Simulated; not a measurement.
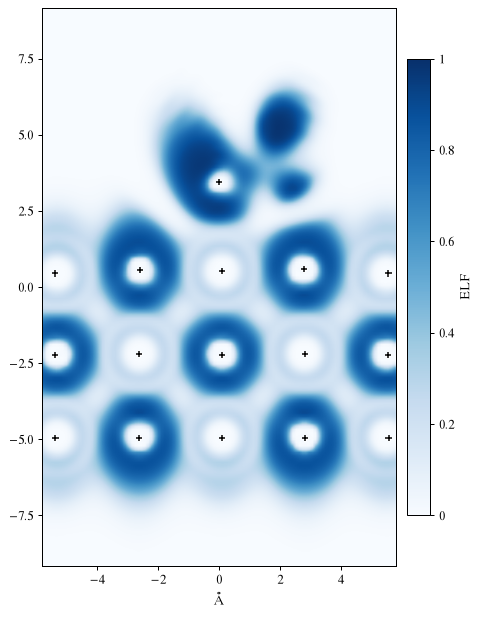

The electron localisation function on a plane through atoms (crosses mark nuclei in the plane).

These are results of DFT PBE+D3(BJ), scalar-relativistic, plane waves, PAW, not measurements.

Candidates:
A. InP (slab), a = 7.73 Å, b = 7.73 Å, c = 21.47 Å, α = 90.00°, β = 90.00°, γ = 90.00°. 
B. In12P12H4CS (slab), a = 7.73 Å, b = 7.73 Å, c = 25.28 Å, α = 90.00°, β = 90.00°, γ = 90.00°. 

Q: Which system is this?

A: Candidate B: In12P12H4CS on the (110) plane of the calculation cell, a cut from vacuum to vacuum, which holds In, P and S.

Of two timed runs behind this (PBE+D3(BJ) relaxation), the shorter took 69 s of wall time and the longer 8.3 min, on 4 threads of Arm Neoverse V1 or Intel Xeon 6975P-C (Granite Rapids). Shared hosts; development build.
